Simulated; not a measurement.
**What a change does: single-point calculation on Co**

System: Co (P-3m1, 2 atoms in the cell).
Method of the first run: Kohn-Sham DFT of a periodic cell, PBE, built-in PAW, spin-polarised.

The structure derives from a Materials Project entry. Text and figures count atoms from 1; the logs count them from 0 in places.

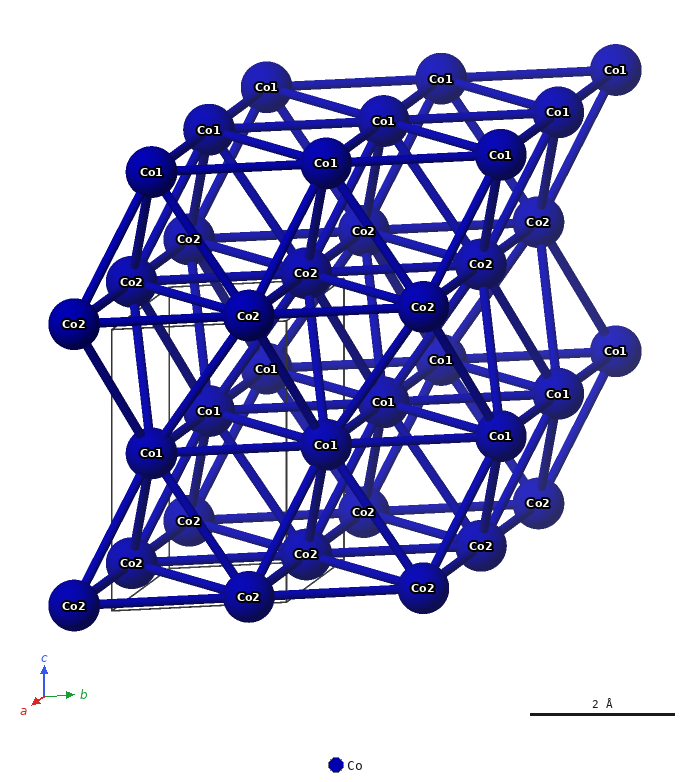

Figure 1. The input geometry (ball-and-stick view of the cell of the calculation, repeated 3 × 3 × 2, seen slightly off an axis; atoms are numbered from 1 in the order of the input). An atom can appear more than once, as a periodic image. Near neighbours in the periodic cell (some may lie outside the picture): Co has 12 Co at 2.42 to 2.55 Å.

### The input, the first run
```yaml
crystal:
  lattice:
    - [2.4873648738, 0.0, 0.0]
    - [-1.2436824369, 2.1541211692, 0.0]
    - [0.0, 0.0, 4.0632895034]
  atoms:
    - { symbol: Co, position: [0.3333333333, 0.6666666667, 0.740139], spin: 2.0 }
    - { symbol: Co, position: [0.6666666667, 0.3333333333, 0.259861], spin: -2.0 }
hamiltonian:
  xc: pbe
  pseudopotentials: { kind: paw }
magnetization:
  spin_polarized: true
kpoints:
  mp_grid: { grid: [12, 12, 7] }
scf:
  occupations: { method: fermi_dirac, width: 0.05 }
output:
  forces: true
  stress: true
  eigenvalues: true
```

Command:
```bash
dft run input.yaml --threads 2 --pin off --max-ram 5632MiB --backend cpu --events-out ev --progress --plain --runs-dir out
```

Hardware: 2 threads of Arm Neoverse V2, 24 GiB of memory available, shared host.

### Output, shortened to warnings, some set-up lines, iterations and results (the first run)
```
WARN: the starting moments were not kept: 1 of 2 ended reversed and 1 kept their direction, counting a site from 0.1 μB. The largest reversed, site 0 (counted from 0, in the order of the report's site_moments_mub), started with +2.0 μB and closes at -1.7e0 μB in its sphere. The starting moments cancel, and the net magnetisation is 3.3e0 μB in size, over 0.1 of its absolute magnetisation of 3.6e0 …
Basis set: ecut = 420 eV, 391 PW (Γ), exchange–correlation on 36×36×60 points (8 copies of the dense FFT grid, shifted against one another)
Symmetry: 6 space group operations
k-points: 112 of 1008 (time reversal used)
Initial density: superposition of atomic densities (chi_scale 0.1, normalization cell)
[...]
SCF iter   1: F=—  HF=-10251.492205 eV  |F-HF|=—  |Δ(HF+E_count)|=         —  Δρ=1.12e-1 (↑1.12e-1 ↓1.12e-1)  dr2=2.58e0  dr2_m=1.46e0  M=-0.000 μB ∫|m|=2.508 μB  β_m=0.30  …
SCF iter   2: F=—  HF=-10250.550087 eV  |F-HF|=—  |Δ(HF+E_count)|=   9.42e-1  Δρ=4.78e-2 (↑4.78e-2 ↓4.78e-2)  dr2=1.91e-1  dr2_m=4.00e-1  M=-0.000 μB ∫|m|=2.685 μB  β_m=0.39  …
SCF iter   3: F=—  HF=-10251.248296 eV  |F-HF|=—  |Δ(HF+E_count)|=   6.98e-1  Δρ=3.38e-2 (↑3.38e-2 ↓3.38e-2)  dr2=7.45e-3  dr2_m=2.25e-1  M=-0.000 μB ∫|m|=2.539 μB  β_m=0.67  …
SCF iter   4: F=—  HF=-10251.844568 eV  |F-HF|=—  |Δ(HF+E_count)|=   5.96e-1  Δρ=2.02e-2 (↑2.02e-2 ↓2.02e-2)  dr2=3.59e-2  dr2_m=7.43e-2  M=-0.000 μB ∫|m|=2.214 μB  β_m=0.83  …
SCF iter   5: F=—  HF=-10251.863103 eV  |F-HF|=—  |Δ(HF+E_count)|=   1.85e-2  Δρ=9.73e-3 (↑9.59e-3 ↓9.73e-3)  dr2=1.35e-1  dr2_m=6.53e-3  M=-0.000 μB ∫|m|=2.042 μB  β_m=0.66  …
[... 9 lines ...]
SCF iter  15: F=—  HF=-10252.286813 eV  |F-HF|=—  |Δ(HF+E_count)|=   2.79e-6  Δρ=8.37e-5 (↑8.37e-5 ↓3.10e-5)  dr2=1.85e-6  dr2_m=4.30e-7  M=-3.273 μB ∫|m|=3.601 μB  β_m=0.65  …
SCF iter  16: F=—  HF=-10252.286813 eV  |F-HF|=—  |Δ(HF+E_count)|=   7.76e-9  Δρ=2.51e-5 (↑2.51e-5 ↓2.09e-5)  dr2=2.03e-7  dr2_m=3.34e-8  M=-3.273 μB ∫|m|=3.601 μB  β_m=0.62  …
SCF iter  17: F=—  HF=-10252.286813 eV  |F-HF|=—  |Δ(HF+E_count)|=   2.86e-9  Δρ=8.80e-6 (↑8.80e-6 ↓1.79e-6)  dr2=1.33e-8  dr2_m=4.19e-9  M=-3.273 μB ∫|m|=3.601 μB  β_m=0.77  …
SCF iter  18: F=-10252.286813 eV  HF=-10252.286813 eV  |F-HF|=6.48e-9  |Δ(HF+E_count)|=   1.90e-9  Δρ=5.25e-6 (↑5.25e-6 ↓1.26e-6)  dr2=7.61e-9  dr2_m=9.42e-10  M=-3.273 μB …
SCF 1 converged in 18 iterations: F = -10252.286813 eV  dr2 = 7.61e-9
WARN: the starting moments were not kept: 1 of 2 ended reversed and 1 kept their direction, counting a site from 0.1 μB. The largest reversed, site 0 (counted from 0, in the order of the report's site_moments_mub), started with +2.0 μB and closes at -1.7e0 μB in its sphere. The starting moments …
SCF converged after 18 iterations
Magnetization: -3.2729 μB (15.3636 up, 18.6364 down)
Absolute magnetization: 3.6024 μB (∫|ρ↑−ρ↓|, with the PAW one-centre terms)
Spin contamination: 0.0573 ħ² per cell (⟨S²⟩ above its minimum at these occupations)
Per-site moments (μB) at R_I (Å): [(-1.7134708023585192, 0.9994691688402235), (-1.7134927743055124, 0.9994691688402235)]
Free energy (F): -10252.286813 eV
Harris-Foulkes:  -10252.286813 eV  (|F-HF|=6.48e-9)
Internal energy: -10252.271987 eV  (E = F + TS)
E sigma→0 (E₀):  -10252.279400 eV
Entropy (-TS):   -0.014826 eV (-7.413 meV/atom)
Fermi energy:    18.645967 eV
--- Per-component energies (eV) ---
  E_band       = -490.463945
  E_kinetic    = 907.235611
  E_local      = -5688.032248  (includes V_loc(G=0)·N_el)
  E_nonlocal   = 908.295855
  E_hartree    = 2384.728678
  E_xc         = -318.009520
  E_vxc        = -410.370761  (∫ρ·V_xc dr)
  E_paw        = -3030.330174  (= ΣΔE_a)
  E_vpaw       = -977.047747  (= ΣTr[D̂ρ^β])
  E_aug_tail   = 0.000157  (compensation charges beyond the density's cutoff)
  E_ewald      = -5416.160346
  E_smearing   = -0.014826  (= −TS)
  E_closure    = -0.000000  (closes the sum)
  Σ components = -10252.286813   (vs F -10252.286813, Δ=0.00e0)
--- Forces (eV/Å), atoms counted from 1 ---
  atom   1  Co     0.00000000    -0.00000000     0.49296662
  atom   2  Co    -0.00000000     0.00000000    -0.49295063
  max |Σ_I F_I| component: 1.60e-5 eV/Å
--- Stress (GPa, compression-positive) ---
        1.726595       0.000000       0.000000
        0.000000       1.726595      -0.000000
        0.000000      -0.000000      -1.138833
  P = ⅓ Tr σ = 0.7715 GPa (7.715 kbar)
```

The second run used a changed input.

### The two runs side by side

| quantity | the first run | the second run |
| --- | --- | --- |
| outcome | converged | converged |
| free energy per atom (eV) | −5126.1434 | −5126.1434 |
| energy per atom, smearing taken to zero (eV) | −5126.1397 | −5126.1397 |
| gap on the mesh (eV) | 0.00 | 0.00 |
| net moment of the cell (μB) | −3.27 | 3.27 |
| absolute moment of the cell (μB) | 3.60 | 3.60 |
| pressure (GPa) | 0.77 | 0.77 |
| largest force (eV/Å) | 0.493 | 0.493 |
| SCF iterations | 18 | 10 |
| irreducible k-points | 112 | 112 |
| plane waves at Γ | 391 | 391 |
| wall time (shared host) | 14 s | 4.2 s |

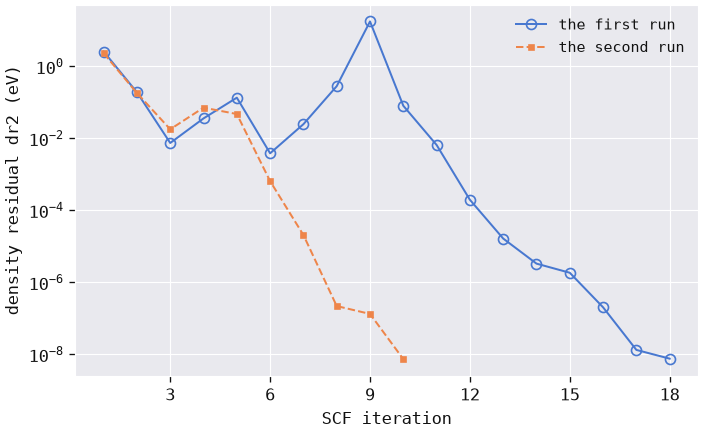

Figure 2. Convergence of the two runs: density residual dr2 against the SCF iteration. The first run takes 18 iterations in all, and the second run takes 10.

What was changed in the input?

The change (lines with − go, lines with + come):
```diff
-    - { symbol: Co, position: [0.6666666667, 0.3333333333, 0.259861], spin: -2.0 }
+    - { symbol: Co, position: [0.6666666667, 0.3333333333, 0.259861], spin: 2.0 }
```

The energy is the same within 0.01 meV per atom. The net moment of the cell goes from −3.27 to 3.27 μB. The SCF takes 10 iterations against 18. On the same kind of shared host the second run took about 0.31 times as long.

### Output, shortened to warnings, some set-up lines, iterations and results (the second run)
```
Basis set: ecut = 420 eV, 391 PW (Γ), exchange–correlation on 36×36×60 points (8 copies of the dense FFT grid, shifted against one another)
Symmetry: 12 space group operations
k-points: 112 of 1008
Initial density: superposition of atomic densities (chi_scale 0.1, normalization cell)
[...]
SCF iter   1: F=—  HF=-10251.658665 eV  |F-HF|=—  |Δ(HF+E_count)|=         —  Δρ=8.21e-2 (↑5.49e-2 ↓8.21e-2)  dr2=2.32e0  dr2_m=6.66e-2  M=3.505 μB ∫|m|=3.652 μB  β_m=0.30  …
SCF iter   2: F=—  HF=-10250.961314 eV  |F-HF|=—  |Δ(HF+E_count)|=   6.97e-1  Δρ=3.16e-2 (↑1.19e-2 ↓3.16e-2)  dr2=1.82e-1  dr2_m=6.54e-2  M=3.520 μB ∫|m|=3.710 μB  β_m=0.35  …
SCF iter   3: F=—  HF=-10251.510033 eV  |F-HF|=—  |Δ(HF+E_count)|=   5.49e-1  Δρ=1.65e-2 (↑1.65e-2 ↓8.10e-3)  dr2=1.79e-2  dr2_m=2.08e-2  M=3.454 μB ∫|m|=3.691 μB  β_m=0.50  …
SCF iter   4: F=—  HF=-10252.035107 eV  |F-HF|=—  |Δ(HF+E_count)|=   5.25e-1  Δρ=1.41e-2 (↑1.41e-2 ↓1.11e-2)  dr2=7.14e-2  dr2_m=3.75e-3  M=3.375 μB ∫|m|=3.653 μB  β_m=0.50  …
SCF iter   5: F=—  HF=-10252.197749 eV  |F-HF|=—  |Δ(HF+E_count)|=   1.63e-1  Δρ=1.01e-2 (↑9.63e-3 ↓1.01e-2)  dr2=4.75e-2  dr2_m=1.55e-3  M=3.329 μB ∫|m|=3.628 μB  β_m=0.64  …
SCF iter   6: F=—  HF=-10252.280950 eV  |F-HF|=—  |Δ(HF+E_count)|=   8.32e-2  Δρ=1.40e-3 (↑1.40e-3 ↓9.73e-4)  dr2=6.48e-4  dr2_m=1.11e-4  M=3.286 μB ∫|m|=3.605 μB  β_m=0.82  …
SCF iter   7: F=—  HF=-10252.286722 eV  |F-HF|=—  |Δ(HF+E_count)|=   5.77e-3  Δρ=3.30e-4 (↑1.69e-4 ↓3.30e-4)  dr2=2.07e-5  dr2_m=7.76e-6  M=3.275 μB ∫|m|=3.602 μB  β_m=0.81  …
SCF iter   8: F=—  HF=-10252.286813 eV  |F-HF|=—  |Δ(HF+E_count)|=   9.07e-5  Δρ=1.03e-4 (↑1.03e-4 ↓6.65e-5)  dr2=2.20e-7  dr2_m=1.35e-6  M=3.273 μB ∫|m|=3.601 μB  β_m=0.91  …
SCF iter   9: F=—  HF=-10252.286813 eV  |F-HF|=—  |Δ(HF+E_count)|=   2.02e-7  Δρ=2.94e-5 (↑8.25e-6 ↓2.94e-5)  dr2=1.33e-7  dr2_m=2.79e-8  M=3.273 μB ∫|m|=3.601 μB  β_m=0.92  …
SCF iter  10: F=-10252.286813 eV  HF=-10252.286813 eV  |F-HF|=6.22e-9  |Δ(HF+E_count)|=   1.33e-8  Δρ=4.85e-6 (↑2.95e-6 ↓4.85e-6)  dr2=7.39e-9  dr2_m=2.85e-10  M=3.273 μB …
SCF 1 converged in 10 iterations: F = -10252.286813 eV  dr2 = 7.39e-9
SCF converged after 10 iterations
Magnetization: 3.2729 μB (18.6364 up, 15.3636 down)
Absolute magnetization: 3.6024 μB (∫|ρ↑−ρ↓|, with the PAW one-centre terms)
Spin contamination: 0.0573 ħ² per cell (⟨S²⟩ above its minimum at these occupations)
Per-site moments (μB) at R_I (Å): [(1.7134840184143518, 0.9994691688402235), (1.7134840184143514, 0.9994691688402235)]
Free energy (F): -10252.286813 eV
Harris-Foulkes:  -10252.286813 eV  (|F-HF|=6.22e-9)
Internal energy: -10252.271987 eV  (E = F + TS)
E sigma→0 (E₀):  -10252.279400 eV
Entropy (-TS):   -0.014826 eV (-7.413 meV/atom)
Fermi energy:    18.645934 eV
--- Per-component energies (eV) ---
  E_band       = -490.465408
  E_kinetic    = 907.235598
  E_local      = -5688.038038  (includes V_loc(G=0)·N_el)
  E_nonlocal   = 908.297740
  E_hartree    = 2384.733324
  E_xc         = -318.009330
  E_vxc        = -410.370507  (∫ρ·V_xc dr)
  E_paw        = -3030.331092  (= ΣΔE_a)
  E_vpaw       = -977.048572  (= ΣTr[D̂ρ^β])
  E_aug_tail   = 0.000157  (compensation charges beyond the density's cutoff)
  E_ewald      = -5416.160346
  E_smearing   = -0.014826  (= −TS)
  E_closure    = -0.000000  (closes the sum)
  Σ components = -10252.286813   (vs F -10252.286813, Δ=0.00e0)
--- Forces (eV/Å), atoms counted from 1 ---
  atom   1  Co     0.00000000    -0.00000000     0.49292052
  atom   2  Co    -0.00000000     0.00000000    -0.49292052
  max |Σ_I F_I| component: 0.00e0 eV/Å
--- Stress (GPa, compression-positive) ---
        1.727054       0.000000       0.000000
        0.000000       1.727054      -0.000000
        0.000000      -0.000000      -1.138344
  P = ⅓ Tr σ = 0.7719 GPa (7.719 kbar)
```

For the first run: Warnings: starting moments were lost or changed.
